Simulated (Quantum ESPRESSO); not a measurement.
# A series of single points on HfN

System: HfN (F-43m, 2 atoms in the cell).
Method: Kohn-Sham DFT of a periodic cell, r2SCAN, SG15 PBE 1.2, no spin polarisation (Quantum ESPRESSO 7.5).

The 7 runs differ only in the geometry, by an even scaling of the cell at fixed fractional positions. The structure derives from a Materials Project entry.

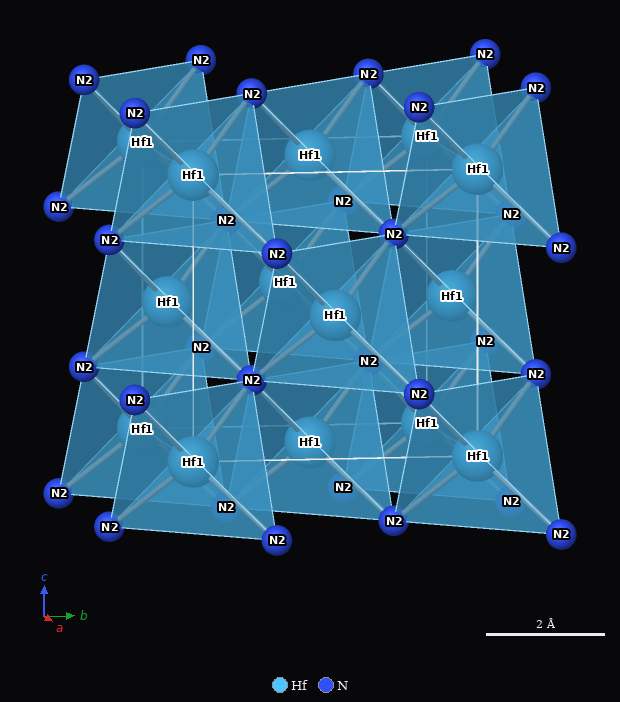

Figure 1. The structure of run 4 (polyhedral view of the cell 4 times as large as that of the calculation, set on its symmetry axes, seen slightly off an axis; polyhedra are completed across the faces of the cell; atoms are numbered from 1 in the order of the input). An atom can appear more than once, as a periodic image.

### Input of run 4
```
&CONTROL
  calculation = 'scf'
  prefix = 'pwscf'
  outdir = './tmp'
  pseudo_dir = './pseudo'
  tstress = .true.
  disk_io = 'nowf'
/
&SYSTEM
  ibrav = 0
  nat = 2
  ntyp = 2
  ecutwfc = 88
  nbnd = 23
  input_dft = 'r2scan'
  occupations = 'smearing'
  smearing = 'fd'
  degauss = 0.00367493
  nosym = .true.
  nr1 = 40
  nr2 = 40
  nr3 = 40
/
&ELECTRONS
  conv_thr = 1d-08
  electron_maxstep = 120
  mixing_beta = 0.5
/
ATOMIC_SPECIES
Hf   178.4900 Hf_ONCV_PBE-1.2.upf
N     14.0070 N_ONCV_PBE-1.2.upf
CELL_PARAMETERS angstrom
   0.0000000000    2.4548220000    2.4548220000
   2.4548220000    0.0000000000    2.4548220000
   2.4548220000    2.4548220000    0.0000000000
ATOMIC_POSITIONS crystal
Hf     0.0000000000    0.0000000000    0.0000000000
N      0.2500000000    0.2500000000    0.2500000000
K_POINTS automatic
7 7 7 0 0 0
```

Command:
```bash
OMP_NUM_THREADS=1 mpirun -n 2 pw.x -nk 2 -in pw.in > pw.out
```

Lattice vectors (Å) and fractional positions of run 4:
```
   0.000000    2.454822    2.454822
   2.454822    0.000000    2.454822
   2.454822    2.454822    0.000000
Hf  0.000000  0.000000  0.000000
N   0.250000  0.250000  0.250000
```

Run 3 differs from it as follows:
```diff
-   0.0000000000    2.4548220000    2.4548220000
-   2.4548220000    0.0000000000    2.4548220000
-   2.4548220000    2.4548220000    0.0000000000
+   0.0000000000    2.4383461881    2.4383461881
+   2.4383461881    0.0000000000    2.4383461881
+   2.4383461881    2.4383461881    0.0000000000
```

### Results, with one run withheld

| run | volume per atom (Å³) | free energy per atom, from the lowest run given (meV) | pressure (GPa) |
| --- | --- | --- | --- |
| 1 | 13.906 | 3.99 | 4.53 |
| 2 | 14.201 | 0.00 | −0.17 |
| 3 | 14.497 | ? | ? |
| 4 | 14.793 | 15.98 | −8.25 |
| 5 | 15.089 | 34.46 | −11.74 |
| 6 | 15.385 | 59.04 | −14.87 |
| 7 | 15.681 | 89.12 | −17.70 |

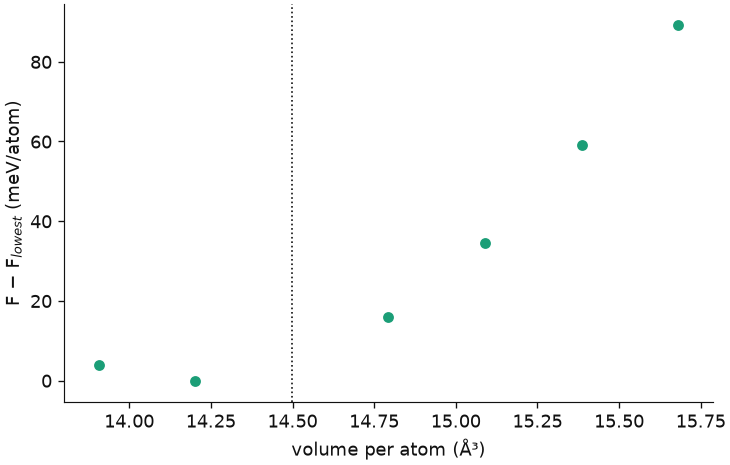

Figure 2. Free energy per atom of the runs given; the dotted line marks run 3.

What should run 3 give?

A cubic polynomial in V^(−2/3) (the Birch–Murnaghan form), fitted to the 6 runs given, misses them by under 0.01 meV per atom. With x = V^(−2/3) − 0.16574 Å⁻², it reads F = 17.418 − 7177.1 x + 7.4e+05 x² − 1.9386e+05 x³ (meV per atom). At run 3 it gives 4.25 meV per atom, and the run itself gives 4.26. The slope of the fit gives a pressure −dF/dV of −4.39 GPa there, and the run prints −4.42 GPa. The fit has its minimum at 14.192 Å³ per atom, where V d²F/dV² gives 215 GPa: the bulk modulus at this level, since symmetry fixes the shape and the positions.

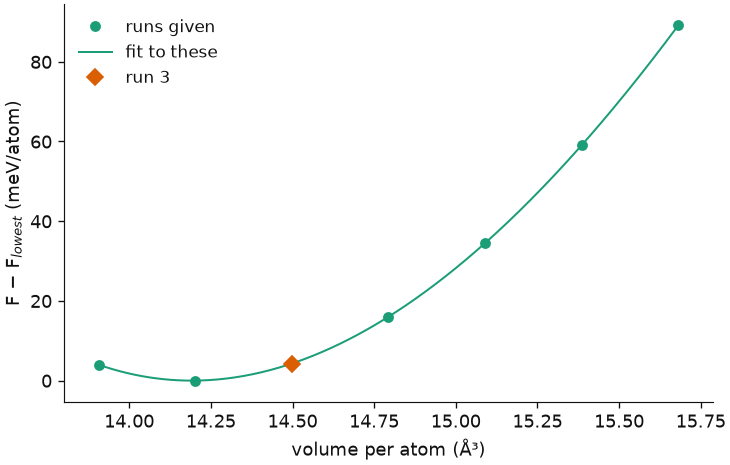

Figure 3. The fit and the withheld run.

### Some lines of the output (run 3)
```
[...]
     total energy              =    -466.17607417 Ry
     total energy              =    -466.20008934 Ry
     total energy              =    -466.31731345 Ry
     total energy              =    -466.31876479 Ry
     total energy              =    -466.31869379 Ry
     total energy              =    -466.31874144 Ry
     total energy              =    -466.31874258 Ry
     total energy              =    -466.31874280 Ry
     total energy              =    -466.31874284 Ry
     the Fermi energy is    21.2190 ev
!    total energy              =    -466.31874285 Ry
     The total energy is F=E-TS. E is the sum of the following terms:
     Computing stress (Cartesian axis) and pressure
          total   stress  (Ry/bohr**3)                   (kbar)     P=      -44.16
```

Notes: Further notes kept with the run: potentials made for another functional. Points of doubt noted for this run: coarse mesh; potentials made for another functional. Spin–orbit coupling is left out, which matters for Hf. The cell holds an odd number of electrons but the run has no spin polarisation.

Run times: 7 timed runs behind this (r2SCAN single point; inputs of 2 atoms) took 2.6 to 3 min of wall time each (median 2.7 min), on 2 MPI ranks of Intel Xeon 6975P-C (Granite Rapids). The hosts were shared with other jobs.
